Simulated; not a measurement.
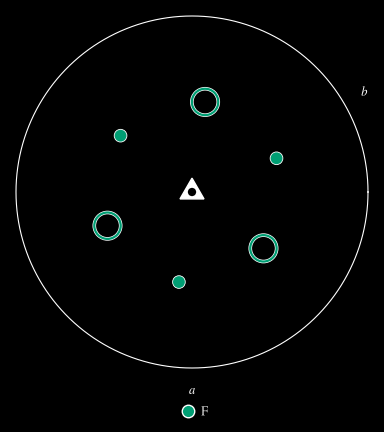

Directions from one bromine atom at (0, 0, 0) to its bonded neighbours, in stereographic projection down c (filled: above the plane of the page or in it, open: below). Crystal: CsBrF₆, coordinates from a relaxation (final pressure about 20 GPa) with DFT, PAW plane waves, pbe. All values are computed from the atomic coordinates in the standard setting (tolerance 0.002 Å).

Neighbours are counted up to 2.05 Å for F; other elements are left out. The symmetry elements of the site are drawn in: heavy lines are mirror planes (a heavy rim: a mirror in the plane of the page); lens, triangle, square and hexagon are 2-, 3-, 4- and 6-fold axes, a lens in an open square is −4, a triangle in an open hexagon −6; thin dashed diameters join the ends of axes that lie in the page; a small open circle marks inversion.

```
CELL_PARAMETERS angstrom
7.07135 0.00000 0.00000
-3.53568 6.12397 0.00000
0.00000 0.00000 6.99414
ATOMIC_POSITIONS crystal
F 0.56443 0.86205 0.51228
F 0.13795 0.70238 0.51228
F 0.29762 0.43557 0.51228
F 0.43557 0.13795 0.48772
F 0.86205 0.29762 0.48772
F 0.70238 0.56443 0.48772
Cs 0.00000 0.00000 0.50000
Br 0.00000 0.00000 0.00000
F 0.23109 0.19538 0.84562
F 0.80462 0.03571 0.84562
F 0.96429 0.76891 0.84562
F 0.10224 0.47128 0.82105
F 0.52872 0.63096 0.82105
F 0.36904 0.89776 0.82105
Cs 0.66667 0.33333 0.83333
Br 0.66667 0.33333 0.33333
F 0.89776 0.52872 0.17895
F 0.47128 0.36904 0.17895
F 0.63096 0.10224 0.17895
F 0.76891 0.80462 0.15438
F 0.19538 0.96429 0.15438
F 0.03571 0.23109 0.15438
Cs 0.33333 0.66667 0.16667
Br 0.33333 0.66667 0.66667
```

How many neighbours are there, and at what angles?

6: 6 F at 1.87 Å. Angles between bonds: 90° (12×), 180° (3×).

What is the site's symmetry in the crystal?

Point group -3 (S6), order 6: one threefold axis, an inversion centre. In R-3, No. 148, hexagonal axes this is Wyckoff position 3a.

Run time: the run behind this (8 atoms in its input) took 56 s of wall time on 2 threads of Intel Xeon Platinum 8375C (Ice Lake). The command was `dft run input.yaml --threads 2 --pin off --max-ram 3584MiB --backend cpu --events-out ev --progress --plain --runs-dir out`. The host was shared with other jobs. The program was a development build.
